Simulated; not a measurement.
System: InCu2.

Input

```
crystal:
  lattice:
    - [4.3490247183, 0.0, 0.0]
    - [-2.1745123592, 3.7663658878, 0.0]
    - [0.0, 0.0, 5.2035887116]
  atoms:
    - { symbol: In, position: [0.3333333333, 0.6666666667, 0.75] }
    - { symbol: In, position: [0.6666666667, 0.3333333333, 0.25] }
    - { symbol: Cu, position: [0.3333333333, 0.6666666667, 0.25] }
    - { symbol: Cu, position: [0.6666666667, 0.3333333333, 0.75] }
    - { symbol: Cu, position: [0.0, 0.0, 0.0] }
    - { symbol: Cu, position: [0.0, 0.0, 0.5] }
basis:
  ecutwfc: 420
kpoints:
  mp_grid: { grid: [12, 12, 8] }
hamiltonian:
  xc: pbesol
scf:
  occupations: { method: gaussian, width: 0.1 }
output:
  forces: true
  stress: true
  eigenvalues: true
  write_density: true
  write_potential: true
  elf: true
  volumetric_format: npy
relax:
  adjacent_minimum: "off"
  f_tol: 0.01
  max_steps: 30
  cell: { stress_tol: 0.1, fix: [volume] }
```

Command:

```sh
dft run input.yaml --threads 1 --pin off --max-ram 2560MiB --backend cpu --events-out ev --progress --plain --runs-dir out
```

Below, planes, directions and counts refer to the conventional cell (a = 4.35 Å, b = 4.35 Å, c = 5.20 Å, α = 90.00°, β = 90.00°, γ = 120.00°).

Space group P6₃/mmc; changed on purpose from its base cell (volume × 0.97, shape and atoms relaxed); computed pressure about 4 GPa in this cell; computed without spin polarisation.

Method: DFT PBEsol, scalar-relativistic, plane waves, PAW.

Question: Predict the valence pseudo-density and electron localisation function between the atoms.

Answer: In–Cu (2.60 Å): ρ is about 0.3 e/Å³ halfway; the ELF is about 0.25 at the midpoint (no localised pair shows between them).

Question: Does the calculation make it a metal, or give it a gap?

Answer: It has no gap at the Fermi level at this level of theory.

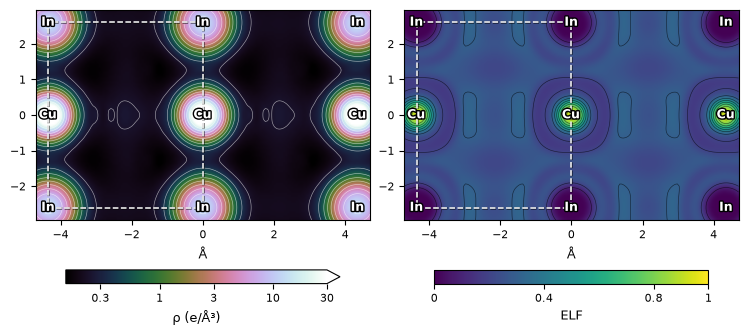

Computed valence pseudo-density and electron localisation function on the (100) plane of the conventional cell, in this order. 

Cost: a run of the PBEsol fixed-volume relaxation behind this (6 atoms in its input) took 77 s on one thread of Arm Neoverse V2, with a peak memory of 0.62 GiB. The host was shared, so the time is rough. The program was a development build.
